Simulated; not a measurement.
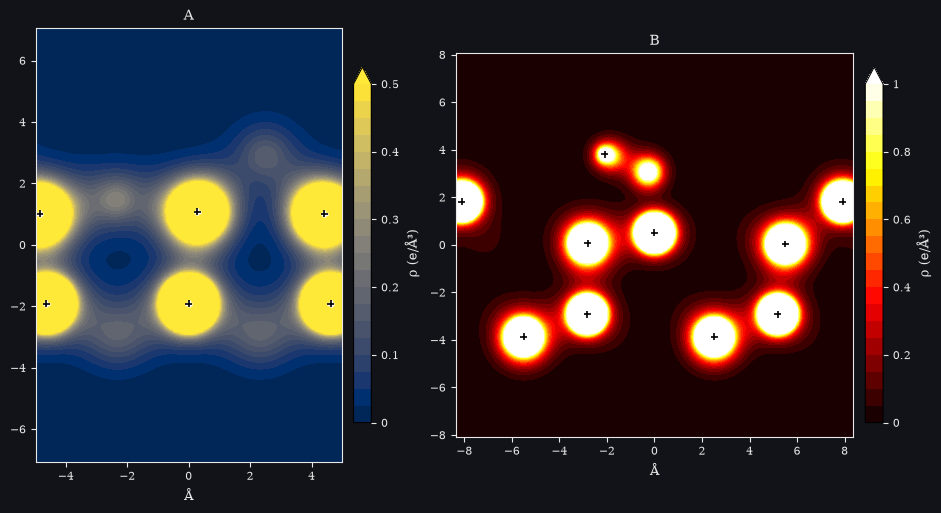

The valence electron density of 2 systems, each on a plane through atoms (crosses mark nuclei in the plane).

These are results of an electronic-structure code, DFT PBE+D3(BJ), scalar-relativistic, plane waves, PAW, not measurements.

System 1: InSb (slab), the (100) plane of the calculation cell, a cut from vacuum to vacuum. 

```cif
data_structure
_symmetry_space_group_name_H-M 'P 1'
_symmetry_Int_Tables_number 1
_cell_length_a 9.2586
_cell_length_b 9.2586
_cell_length_c 22.7248
_cell_angle_alpha 90.000
_cell_angle_beta 90.000
_cell_angle_gamma 120.000
_cell_volume 1687.04
loop_
_atom_site_label
_atom_site_type_symbol
_atom_site_fract_x
_atom_site_fract_y
_atom_site_fract_z
_atom_site_occupancy
Sb1 Sb 0.50000 0.00000 0.35204 1
Sb2 Sb 0.50000 0.50000 0.35204 1
Sb3 Sb 0.00000 0.00000 0.35204 1
Sb4 Sb 0.00000 0.50000 0.35204 1
In1 In 0.16667 0.83333 0.39362 1
In2 In 0.16667 0.33333 0.39362 1
In3 In 0.66667 0.83333 0.39362 1
In4 In 0.66667 0.33333 0.39362 1
Sb5 Sb 0.66111 0.83207 0.52482 1
Sb6 Sb 0.62500 0.32670 0.52391 1
Sb7 Sb 0.19112 0.87554 0.52490 1
Sb8 Sb 0.16440 0.30831 0.52208 1
In5 In 0.30975 0.65092 0.54262 1
In6 In 0.32502 0.18178 0.60363 1
In7 In 0.84700 0.66851 0.54211 1
In8 In 0.82272 0.18017 0.54125 1
```

System 2: In8Sb8H2CO2 (slab), the (110) plane of the calculation cell, a cut from vacuum to vacuum. 

```cif
data_structure
_symmetry_space_group_name_H-M 'P 1'
_symmetry_Int_Tables_number 1
_cell_length_a 9.2586
_cell_length_b 9.2586
_cell_length_c 25.6199
_cell_angle_alpha 90.000
_cell_angle_beta 90.000
_cell_angle_gamma 120.000
_cell_volume 1901.97
loop_
_atom_site_label
_atom_site_type_symbol
_atom_site_fract_x
_atom_site_fract_y
_atom_site_fract_z
_atom_site_occupancy
Sb1 Sb 0.50000 0.00000 0.31226 1
Sb2 Sb 0.50000 0.50000 0.31226 1
Sb3 Sb 0.00000 0.00000 0.31226 1
Sb4 Sb 0.00000 0.50000 0.31226 1
In1 In 0.16667 0.83333 0.34914 1
In2 In 0.16667 0.33333 0.34914 1
In3 In 0.66667 0.83333 0.34914 1
In4 In 0.66667 0.33333 0.34914 1
Sb5 Sb 0.68386 0.81123 0.46448 1
Sb6 Sb 0.68636 0.36701 0.46318 1
Sb7 Sb 0.13478 0.81422 0.46513 1
Sb8 Sb 0.16473 0.32851 0.46549 1
In5 In 0.34071 0.67677 0.48079 1
In6 In 0.34423 0.15763 0.48259 1
In7 In 0.83823 0.66371 0.53402 1
In8 In 0.81549 0.15444 0.47940 1
O1 O 0.45783 0.49739 0.61400 1
C1 C 0.35555 0.33769 0.60210 1
O2 O 0.39831 0.24413 0.58304 1
H1 H 0.57214 0.52907 0.60200 1
H2 H 0.22581 0.30125 0.61204 1
```

Question: Match each panel to its system.

Answer: Panel A is system 1, InSb: the plane holds In and Sb. In–Sb (2.93 Å): the density is about 0.28 e/Å³ at the midpoint. Panel B is system 2, In8Sb8H2CO2: the plane holds Sb, In and H.

Wall-clock times: PBE+D3(BJ) single point (16 atoms), 37 s; PBE+D3(BJ) relaxation (21 atoms), 37 min. They ran on 4 threads of Intel Xeon Platinum 8259CL (Skylake/Cascade Lake). Launch command: `dft run input.yaml --threads 4 --pin off --max-ram 10240MiB --backend cpu --events-out ev --progress --plain --runs-dir out`. Each time covers all that its run computed. The hosts were shared with other jobs. The program was a development build.
